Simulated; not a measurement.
A periodic structure is given below.

```cif
data_structure
_symmetry_space_group_name_H-M 'P 1'
_symmetry_Int_Tables_number 1
_cell_length_a 4.8277
_cell_length_b 3.2380
_cell_length_c 14.1554
_cell_angle_alpha 90.000
_cell_angle_beta 90.000
_cell_angle_gamma 90.000
_cell_volume 221.28
loop_
_atom_site_label
_atom_site_type_symbol
_atom_site_fract_x
_atom_site_fract_y
_atom_site_fract_z
_atom_site_occupancy
Sn1 Sn 0.00000 0.00000 0.47860 1
Sn2 Sn 0.00000 0.00000 0.13755 1
Sn3 Sn 0.50000 0.50000 0.64912 1
Sn4 Sn 0.50000 0.50000 0.30807 1
O1 O 0.69339 0.00000 0.58316 1
O2 O 0.69339 0.00000 0.24211 1
O3 O 0.19339 0.50000 0.54455 1
O4 O 0.19339 0.50000 0.20350 1
O5 O 0.30661 0.00000 0.03298 1
O6 O 0.30661 0.00000 0.37403 1
O7 O 0.80661 0.50000 0.07159 1
O8 O 0.80661 0.50000 0.41264 1
```

Interpret the file: composition, symmetry and coordination.

The structure is one of SnO2. Space group: Pm (No. 6). Lattice: primitive monoclinic. One cell contains 4 Sn, 8 O, 12 atoms in all. Counting atoms within bonding range gives coordination numbers of Sn 3 to 6 (mean 5.2) and O 1 to 3 (mean 2.6). The contacts within bonding distance build SnO2 layers parallel to (001).

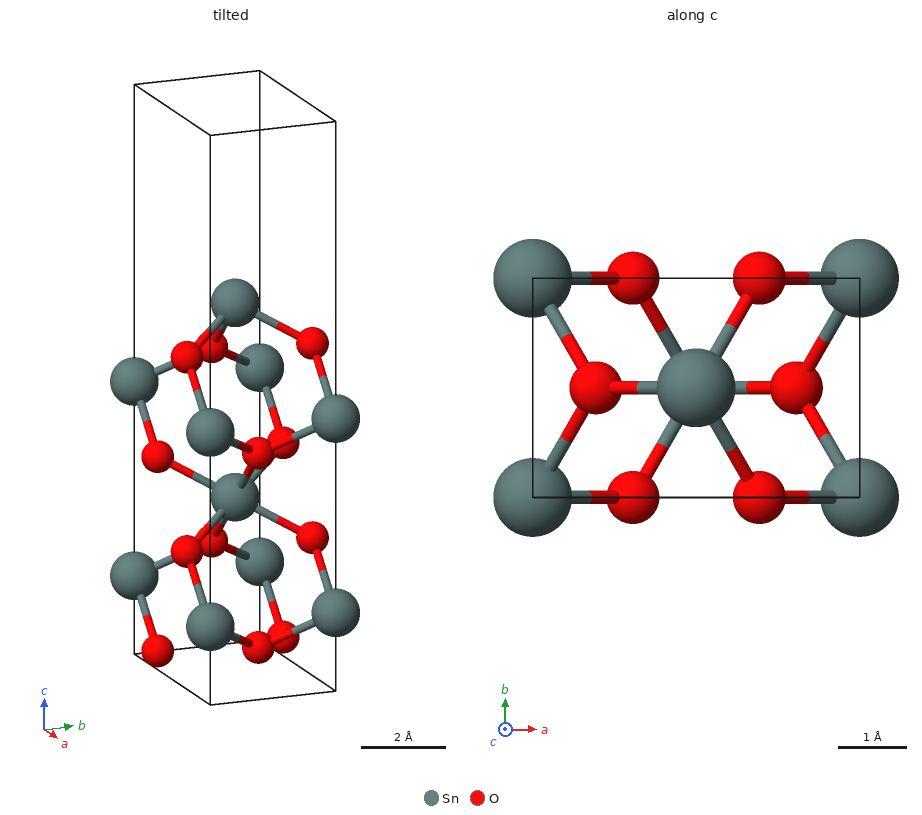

Structure drawing (ball-and-stick), viewed slightly off an axis and along the c axis. The lines enclose the conventional unit cell; boundary atoms appear with their images.

Source of the structure: a measured structure from the Crystallography Open Database. The crystal was then opened or pressed together across a cut. It went into a calculation with the program.

At this level of theory the run's own cell isn't at rest (forces up to 1.1 eV/Å), so its distances can differ from those at equilibrium, the more so the softer the solid.

Timing: the PBE single point behind this (12 atoms in its input) took 19 s (wall time) on 2 threads of AMD EPYC 9R45 (Zen 5), with a peak memory of 0.85 GiB. The command was `dft run input.yaml --threads 2 --pin off --max-ram 5120MiB --backend cpu --events-out ev --progress --plain --runs-dir out`. The host was shared, and the program was a development build.
